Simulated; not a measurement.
Fe₂GeO₄ (Fd-3m, No. 227): coordinates from a relaxation (final pressure about 5 GPa) with DFT, PAW plane waves, pbe+U.

```xyz
56
Lattice="8.4988 0.0000 0.0000 0.0000 8.4988 0.0000 0.0000 0.0000 8.4988" Properties=species:S:1:pos:R:3 pbc="T T T"
Ge    6.3741    6.3741    6.3741
Ge    0.0000    4.2494    0.0000
Fe    1.0624    1.0624    1.0624
Fe    5.3118    3.1871    7.4365
Fe    7.4365    7.4365    1.0624
Fe    7.4365    1.0624    7.4365
O     7.4076    7.4076    7.4076
O     3.2159    1.0335    1.0335
O     1.0912    1.0912    7.4076
O     1.0335    3.2159    1.0335
O     3.1582    1.0912    5.3407
O     7.4654    3.2159    7.4654
O     5.3407    7.4076    5.3407
O     5.2829    1.0335    7.4654
Ge    6.3741    2.1247    2.1247
Ge    0.0000    0.0000    4.2494
Fe    1.0624    5.3118    5.3118
Fe    5.3118    7.4365    3.1871
Fe    7.4365    3.1871    5.3118
Fe    7.4365    5.3118    3.1871
O     7.4076    3.1582    3.1582
O     3.2159    5.2829    5.2829
O     1.0912    5.3407    3.1582
O     1.0335    7.4654    5.2829
O     3.1582    5.3407    1.0912
O     7.4654    7.4654    3.2159
O     5.3407    3.1582    1.0912
O     5.2829    5.2829    3.2159
Ge    2.1247    6.3741    2.1247
Ge    4.2494    4.2494    4.2494
Fe    5.3118    1.0624    5.3118
Fe    1.0624    3.1871    3.1871
Fe    3.1871    7.4365    5.3118
Fe    3.1871    1.0624    3.1871
O     3.1582    7.4076    3.1582
O     7.4654    1.0335    5.2829
O     5.3407    1.0912    3.1582
O     5.2829    3.2159    5.2829
O     7.4076    1.0912    1.0912
O     3.2159    3.2159    3.2159
O     1.0912    7.4076    1.0912
O     1.0335    1.0335    3.2159
Ge    2.1247    2.1247    6.3741
Ge    4.2494    0.0000    0.0000
Fe    5.3118    5.3118    1.0624
Fe    1.0624    7.4365    7.4365
Fe    3.1871    3.1871    1.0624
Fe    3.1871    5.3118    7.4365
O     3.1582    3.1582    7.4076
O     7.4654    5.2829    1.0335
O     5.3407    5.3407    7.4076
O     5.2829    7.4654    1.0335
O     7.4076    5.3407    5.3407
O     3.2159    7.4654    7.4654
O     1.0912    3.1582    5.3407
O     1.0335    5.2829    7.4654
```

Question: What will a Z-contrast image along [210] show? Simulated incoherent Z contrast: every atom adds Z^1.8 spread by a probe of 0.63 Å full width; channelling and multiple scattering are left out. The probe carries 25 % of its weight in a tail 2.5 times as wide. A slight drift was added.

Answer: The columns repeat on a centred rectangular net of 1.90 × 4.25 Å (plane group c2mm). The brightest columns hold 1 Ge per repeat; in falling brightness follow 1 Fe + 2 O (about 85 %). Brightness is counted from the darkest point of the image. The shortest distance between visible columns is 0.95 Å in projection (between Fe + 2 O columns). Along the beam the structure repeats every 19.00 Å (by the cell; the image doesn't show it).

```csv
column,atoms along the beam per repeat,peak brightness
Ge,1 Ge,100 %
Fe + 2 O,"1 Fe, 2 O",85 %
```

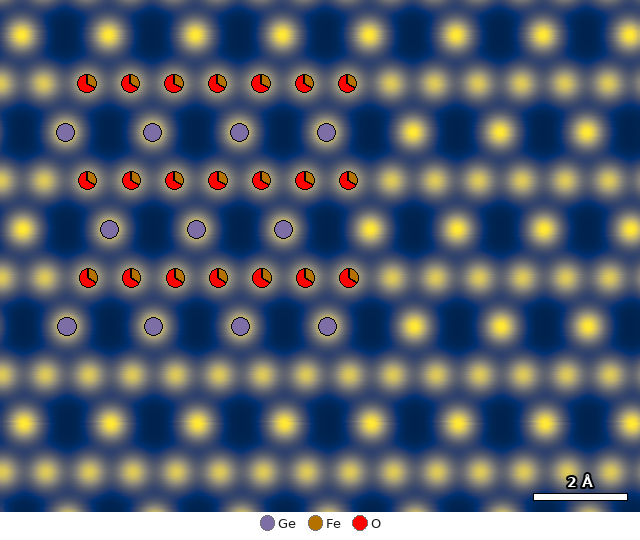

The simulated image, with the columns of the model marked in one corner.

Run time: the run behind this (14 atoms in its input) took 2 min of wall time on 2 threads of Arm Neoverse V1, with a peak memory of 1.1 GiB. Launch command: `dft run input.yaml --threads 2 --pin off --max-ram 4096MiB --backend cpu --events-out ev --progress --plain --runs-dir out`. The host was shared, so the time is rough. The program was a development build.
